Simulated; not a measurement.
**Single-point calculation of Cu12HO (part 2 of 2)**

The same run, continued: Cu12HO (slab, 14 atoms in the cell); DFT PBE, scalar-relativistic, plane waves, PAW, PAW set soft_1, spin-polarised; cutoff 420 eV, 5×5×1 k-mesh, Gaussian smearing of 0.1 eV, collinear spins. The structure derives from an entry of the Crystallography Open Database.

Geometry of the input (Å; fractional positions):
```
5.1320  0.0000  0.0000
0.0000  5.1320  0.0000
0.0000  0.0000  21.5279
Cu 0.2500  0.2500  0.1858
Cu 0.2500  0.7500  0.1858
Cu 0.7500  0.2500  0.1858
Cu 0.7500  0.7500  0.1858
Cu 0.0000  0.0000  0.2677
Cu 0.0000  0.5000  0.2677
Cu 0.5000  0.0000  0.2677
Cu 0.5000  0.5000  0.2677
Cu 0.2500  0.2500  0.3497
Cu 0.2500  0.7500  0.3497
Cu 0.7500  0.2500  0.3497
Cu 0.7500  0.7500  0.3497
O  0.0000  0.0000  0.4449
H  0.0357  0.0357  0.4898
```

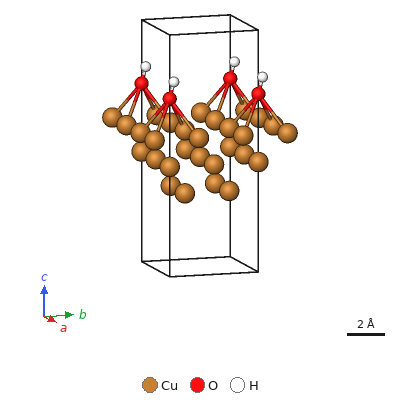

Figure 1. The structure as given in the input (ball-and-stick view of the cell of the calculation, with the vacuum cut short, seen slightly off an axis). An atom can appear more than once, as a periodic image.

Output, continued:
```
--- Per-component energies (eV) ---
  E_band       = -7991.860163
  E_kinetic    = 3307.337873
  E_local      = -434791.617053  (includes V_loc(G=0)·N_el)
  E_nonlocal   = 10773.603789
  E_hartree    = 211440.940781
  E_xc         = -893.343226
  E_vxc        = -1151.124254  (∫ρ·V_xc dr)
  E_paw        = -21974.548713  (= ΣΔE_a)
  E_vpaw       = -8999.184331  (= ΣTr[D̂ρ^β])
  E_aug_tail   = 0.011610  (compensation charges beyond the density's cutoff)
  E_efield     = 0.002389  (sawtooth field / dipole correction)
  E_vefield    = -12.752083  (∫n·V_field dr)
  E_ewald      = 152058.323394
  E_smearing   = -0.035862  (= −TS)
  E_closure    = -0.000000  (closes the sum)
  Σ components = -80079.325018   (vs F -80079.325018, Δ=0.00e0)
--- Forces (eV/Å), atoms counted from 1 ---
  atom   1  Cu    -0.01359950    -0.01359950    -0.03523719
  atom   2  Cu    -0.01539799     0.01339555    -0.03841325
  atom   3  Cu     0.01339555    -0.01539799    -0.03841325
  atom   4  Cu     0.01537451     0.01537451    -0.04330919
  atom   5  Cu    -0.01507061    -0.01507061    -0.13961646
  atom   6  Cu     0.02131673     0.01726952     0.03732549
  atom   7  Cu     0.01726952     0.02131673     0.03732549
  atom   8  Cu    -0.02425215    -0.02425215     0.14816950
  atom   9  Cu    -0.13443046    -0.13443046     0.62887781
  atom  10  Cu    -0.06916219     0.11052602     0.55431654
  atom  11  Cu     0.11052602    -0.06916219     0.55431654
  atom  12  Cu     0.03389764     0.03389764     0.43744932
  atom  13  O      0.19773483     0.19773483    -0.94189710
  atom  14  H     -0.13760333    -0.13760333    -1.16094624
  max |Σ_I F_I| component: 5.20e-5 eV/Å
--- Band table (eV; the first three rows and the last of 18) ---
  k-point 0 ↑: bands = ["-112.1312", "-112.1136", "-112.1008", "-112.0997", "-111.6673", "-111.6627", "-111.6615", "-111.6548", "-111.5390", "-111.5344", "-111.5329", "-111.5234", "-69.5253", "-69.5245", "-69.5077", "-69.5071", "-69.5032", "-69.4857", "-69.4746", "-69.4714", "-69.4653", "-69.4651", "-69.4497", "-69.4492", "-69.0919", "-69.0876", "-69.0836", "-69.0829", "-69.0372", "-69.0362", "-69.0326", "-69.0280", "-69.0158", "-69.0108", "-69.0103", "-69.0030", "-68.9841", "-68.9740", "-68.9723", "-68.9686", "-68.9259", "-68.9229", "-68.9224", "-68.9137", "-68.8633", "-68.8570", "-68.8557", "-68.8460", "-16.6592", "-7.9271", "-5.4548", "-4.4098", "-4.3781", "-4.3682", "-4.0735", "-4.0118", "-4.0104", "-3.9465", "-3.6316", "-3.6175", "-3.5339", "-3.5337", "-3.4309", "-3.4292", "-3.0360", "-2.8066", "-2.6530", "-2.6486", "-2.4694", "-2.4315", "-2.4191", "-2.4000", "-2.3982", "-2.3281", "-2.3165", "-2.3093", "-2.3082", "-2.2135", "-2.2130", "-2.1977", "-2.1967", "-2.1807", "-2.1805", "-1.7455", "-1.6386", "-1.5851", "-1.5778", "-1.5750", "-1.5571", "-1.5174", "-1.3481", "-1.3474", "-1.2835", "-1.2691", "-1.2688", "-1.2490", "-1.2186", "-1.2114", "-1.1034", "-1.1016", "-1.0674", "-1.0659", "-1.0277", "-1.0157", "-0.9632", "-0.9174", "-0.9131", "-0.8941", "-0.8938", "-0.8773", "-0.6243", "-0.5209", "-0.3735", "-0.3254", "-0.0320", "0.3514", "0.3529", "0.4104", "0.4146", "0.5357", "0.9069", "2.4265", "3.3417", "3.3421", "3.6300", "3.6324", "4.8929", "5.0365", "5.0500", "5.3911", "6.1079", "6.6299", "6.6344", "6.9370", "7.1103", "7.3402", "7.9775", "8.0832", "8.1586", "8.7088", "8.7154", "9.0869"]
  k-point 1 ↑: bands = ["-112.1311", "-112.1135", "-112.1008", "-112.0999", "-111.6670", "-111.6627", "-111.6615", "-111.6550", "-111.5387", "-111.5344", "-111.5330", "-111.5236", "-69.5248", "-69.5201", "-69.5076", "-69.5031", "-69.5025", "-69.4854", "-69.4745", "-69.4721", "-69.4697", "-69.4651", "-69.4544", "-69.4495", "-69.0903", "-69.0848", "-69.0826", "-69.0784", "-69.0417", "-69.0373", "-69.0354", "-69.0297", "-69.0155", "-69.0109", "-69.0103", "-69.0032", "-68.9817", "-68.9738", "-68.9683", "-68.9656", "-68.9290", "-68.9273", "-68.9222", "-68.9157", "-68.8630", "-68.8572", "-68.8559", "-68.8463", "-16.6587", "-7.6950", "-5.2812", "-4.9095", "-4.3583", "-4.2176", "-4.0186", "-4.0011", "-3.9149", "-3.8602", "-3.5866", "-3.5735", "-3.5332", "-3.4622", "-3.3984", "-3.3792", "-2.9538", "-2.7847", "-2.7753", "-2.6838", "-2.6425", "-2.5597", "-2.5046", "-2.4156", "-2.3714", "-2.3424", "-2.2670", "-2.2633", "-2.2558", "-2.1979", "-2.1808", "-2.1705", "-2.1508", "-2.1417", "-1.9840", "-1.8376", "-1.7202", "-1.6852", "-1.6630", "-1.6047", "-1.5252", "-1.4556", "-1.4004", "-1.3573", "-1.3387", "-1.3335", "-1.3205", "-1.2839", "-1.2713", "-1.2659", "-1.2546", "-1.2243", "-1.1198", "-1.1010", "-1.0708", "-1.0196", "-1.0159", "-1.0121", "-0.9650", "-0.9397", "-0.9199", "-0.8551", "-0.8137", "-0.8088", "-0.6586", "-0.6282", "-0.2811", "-0.0116", "0.3739", "0.5636", "0.6962", "1.2385", "2.2195", "2.7618", "2.8014", "2.8519", "3.7464", "4.0115", "5.0892", "5.1307", "5.2133", "5.5252", "5.6677", "5.8115", "6.3324", "7.0839", "7.2196", "7.5542", "8.1865", "8.4851", "8.5239", "8.6967", "8.9103", "8.9896"]
  k-point 2 ↑: bands = ["-112.1310", "-112.1133", "-112.1007", "-112.1003", "-111.6663", "-111.6632", "-111.6613", "-111.6555", "-111.5381", "-111.5347", "-111.5330", "-111.5239", "-69.5245", "-69.5092", "-69.5078", "-69.5029", "-69.4918", "-69.4850", "-69.4806", "-69.4739", "-69.4726", "-69.4660", "-69.4649", "-69.4497", "-69.0891", "-69.0844", "-69.0710", "-69.0656", "-69.0548", "-69.0488", "-69.0358", "-69.0307", "-69.0149", "-69.0114", "-69.0101", "-69.0035", "-68.9779", "-68.9753", "-68.9574", "-68.9553", "-68.9394", "-68.9384", "-68.9210", "-68.9186", "-68.8622", "-68.8579", "-68.8558", "-68.8469", "-16.6578", "-7.0232", "-6.0068", "-4.8793", "-4.3384", "-4.0174", "-3.8384", "-3.7966", "-3.7127", "-3.6466", "-3.5688", "-3.5676", "-3.5169", "-3.4428", "-3.3837", "-3.2574", "-3.0629", "-2.9628", "-2.7913", "-2.7653", "-2.6967", "-2.6670", "-2.4535", "-2.3668", "-2.3554", "-2.3098", "-2.2233", "-2.2196", "-2.1957", "-2.1716", "-2.1562", "-2.1136", "-2.1095", "-1.9631", "-1.9200", "-1.9027", "-1.8663", "-1.8610", "-1.8107", "-1.7487", "-1.6701", "-1.6175", "-1.5414", "-1.5131", "-1.4869", "-1.4596", "-1.4387", "-1.4084", "-1.3908", "-1.3790", "-1.2947", "-1.2876", "-1.2519", "-1.2359", "-1.2234", "-1.2058", "-1.1671", "-1.1474", "-1.0497", "-1.0093", "-0.9891", "-0.8991", "-0.8737", "-0.8547", "-0.8504", "-0.7922", "-0.3410", "-0.2041", "1.0554", "1.1019", "1.3079", "1.8473", "1.8915", "2.1747", "2.4134", "3.7587", "3.9017", "4.0971", "4.7510", "5.0232", "5.6784", "5.8088", "5.8829", "6.2554", "6.9523", "7.0064", "7.0612", "7.3129", "7.6671", "8.1136", "8.1991", "8.2870", "8.5063", "8.7371"]
  k-point 8 ↓: bands = ["-112.1309", "-112.1129", "-112.1008", "-112.1007", "-111.6651", "-111.6627", "-111.6624", "-111.6561", "-111.5370", "-111.5343", "-111.5341", "-111.5243", "-69.5094", "-69.5085", "-69.5025", "-69.4920", "-69.4911", "-69.4840", "-69.4811", "-69.4806", "-69.4738", "-69.4734", "-69.4665", "-69.4658", "-69.0728", "-69.0697", "-69.0670", "-69.0653", "-69.0552", "-69.0531", "-69.0508", "-69.0466", "-69.0141", "-69.0109", "-69.0109", "-69.0039", "-68.9650", "-68.9607", "-68.9583", "-68.9500", "-68.9442", "-68.9378", "-68.9361", "-68.9306", "-68.8611", "-68.8575", "-68.8572", "-68.8477", "-16.6564", "-6.1696", "-5.2747", "-5.2397", "-4.6401", "-4.4628", "-3.8838", "-3.6742", "-3.5954", "-3.4415", "-3.3079", "-3.2802", "-3.1804", "-3.1783", "-3.1553", "-3.1502", "-3.0370", "-3.0126", "-2.9241", "-2.9221", "-2.8888", "-2.7123", "-2.5632", "-2.4908", "-2.4193", "-2.4180", "-2.3724", "-2.3449", "-2.3379", "-2.2588", "-2.0864", "-1.9933", "-1.9463", "-1.9429", "-1.8665", "-1.8516", "-1.8331", "-1.8098", "-1.7835", "-1.7491", "-1.7239", "-1.6975", "-1.6775", "-1.6061", "-1.5810", "-1.5595", "-1.5496", "-1.5491", "-1.4947", "-1.4782", "-1.4568", "-1.4204", "-1.3901", "-1.3584", "-1.3385", "-1.2850", "-1.2776", "-1.2709", "-1.2602", "-1.2240", "-1.0439", "-0.9936", "-0.9521", "-0.9513", "-0.9350", "-0.9189", "-0.6423", "-0.5070", "-0.1479", "0.1094", "0.3345", "1.0344", "2.0980", "3.0775", "3.1212", "4.1968", "4.8494", "6.0118", "6.0317", "6.3382", "6.3719", "6.4189", "6.6619", "7.0062", "7.4044", "7.7815", "7.8771", "7.9188", "8.1403", "8.3553", "8.9074", "8.9260", "9.0113", "9.0304"]
--- Löwdin populations: 14 sites ---
  site symbol       q [e]    m [muB]
     0     Cu     18.8865     0.0000
     1     Cu     18.8832     0.0000
     2     Cu     18.8832     0.0000
     3     Cu     18.8840     0.0000
     4     Cu     18.8171     0.0000
     5     Cu     18.7955     0.0000
     6     Cu     18.7955     0.0000
     7     Cu     18.7599     0.0000
     8     Cu     18.7576     0.0000
     9     Cu     18.7597     0.0000
    10     Cu     18.7597     0.0000
    11     Cu     18.7664     0.0000
    12      O      6.8813    -0.0000
    13      H      0.5861    -0.0000
  spilling = 0.007592 (of n_electrons = 235.000000)
```

File populations.tsv:
```
# site	symbol	l	j	q_up	q_dn
# orbitals = lowdin
# n_electrons = 235.000000
# spilling = 0.007592
0	Cu	0_3S	-	0.989702	0.989702
0	Cu	0_4S	-	0.537313	0.537310
0	Cu	1_3P	-	2.999133	2.999133
0	Cu	2_3D	-	4.917111	4.917111
1	Cu	0_3S	-	0.989682	0.989682
1	Cu	0_4S	-	0.535621	0.535618
1	Cu	1_3P	-	2.999130	2.999130
1	Cu	2_3D	-	4.917156	4.917157
2	Cu	0_3S	-	0.989682	0.989682
2	Cu	0_4S	-	0.535621	0.535618
2	Cu	1_3P	-	2.999130	2.999130
2	Cu	2_3D	-	4.917156	4.917157
3	Cu	0_3S	-	0.989684	0.989684
3	Cu	0_4S	-	0.535918	0.535916
3	Cu	1_3P	-	2.999127	2.999127
3	Cu	2_3D	-	4.917274	4.917274
4	Cu	0_3S	-	0.984035	0.984035
4	Cu	0_4S	-	0.519843	0.519841
4	Cu	1_3P	-	2.999184	2.999184
4	Cu	2_3D	-	4.905507	4.905506
5	Cu	0_3S	-	0.983927	0.983927
5	Cu	0_4S	-	0.508813	0.508812
5	Cu	1_3P	-	2.999194	2.999194
5	Cu	2_3D	-	4.905805	4.905805
6	Cu	0_3S	-	0.983927	0.983927
6	Cu	0_4S	-	0.508813	0.508812
6	Cu	1_3P	-	2.999194	2.999194
6	Cu	2_3D	-	4.905805	4.905805
7	Cu	0_3S	-	0.983643	0.983643
7	Cu	0_4S	-	0.495159	0.495158
7	Cu	1_3P	-	2.999201	2.999201
7	Cu	2_3D	-	4.901968	4.901967
8	Cu	0_3S	-	0.989394	0.989394
8	Cu	0_4S	-	0.482860	0.482858
8	Cu	1_3P	-	2.999064	2.999064
8	Cu	2_3D	-	4.907464	4.907464
9	Cu	0_3S	-	0.989400	0.989400
9	Cu	0_4S	-	0.482816	0.482815
9	Cu	1_3P	-	2.999055	2.999055
9	Cu	2_3D	-	4.908602	4.908602
10	Cu	0_3S	-	0.989400	0.989400
10	Cu	0_4S	-	0.482816	0.482815
10	Cu	1_3P	-	2.999055	2.999055
10	Cu	2_3D	-	4.908602	4.908602
11	Cu	0_3S	-	0.989415	0.989415
11	Cu	0_4S	-	0.484314	0.484313
11	Cu	1_3P	-	2.999040	2.999040
11	Cu	2_3D	-	4.910451	4.910451
12	O	0_2S	-	0.895426	0.895426
12	O	1_2P	-	2.545247	2.545249
13	H	0_1S	-	0.293066	0.293066
```

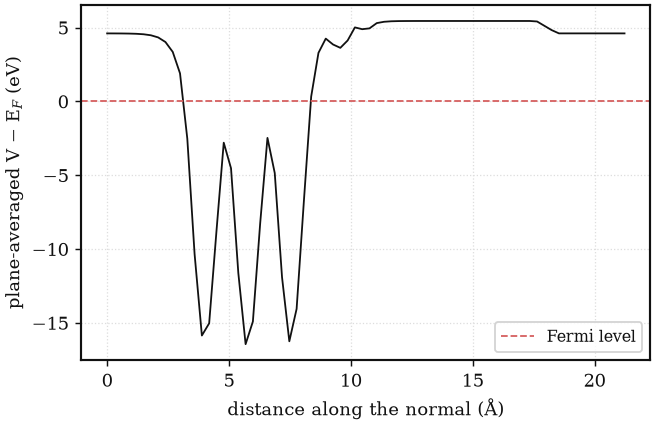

Figure 2. Plane average of the electrostatic potential energy of an electron across the cell, from the Fermi level. The vacuum level lies 5.45 eV above the Fermi level on the upper side and 4.61 eV on the lower.

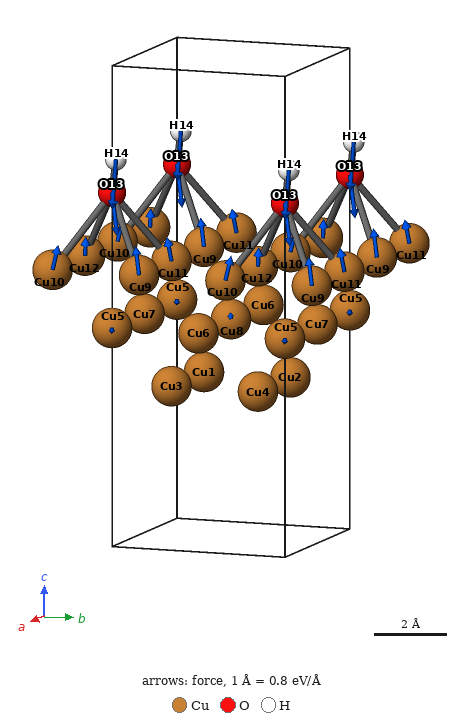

Figure 3. Forces on the atoms as blue arrows (ball-and-stick view of the cell of the calculation, with the vacuum cut short, seen slightly off an axis; atoms are numbered from 1 in the order of the input); the smallest are left out. The largest act on H14 (1.18 eV/Å); O13 (0.98 eV/Å); Cu9 (0.66 eV/Å); Cu10, Cu11 (0.57 eV/Å), among others. The geometry is not a stationary point of this energy.

Summary:

```csv
quantity,value
outcome,converged
electrons treated,235
free energy,−80079.3250 eV
"work function, top face",5.45 eV
"work function, bottom face",4.61 eV
Fermi energy,0.402 eV
gap on the k-point mesh,none (metallic)
net moment of the cell,0.00 μB
integrated absolute moment,0.00 μB
work function (upper face),5.45 eV
largest force (length of the vector),1.177 eV/Å
wall time,89 s (CPU time 11 min)
peak memory,3.4 GiB
```

Remarks:

Warnings of the run: some starting moments were not kept.

Hardware: 8 threads of Arm Neoverse N1. The host was shared with other jobs. The program was a development build.
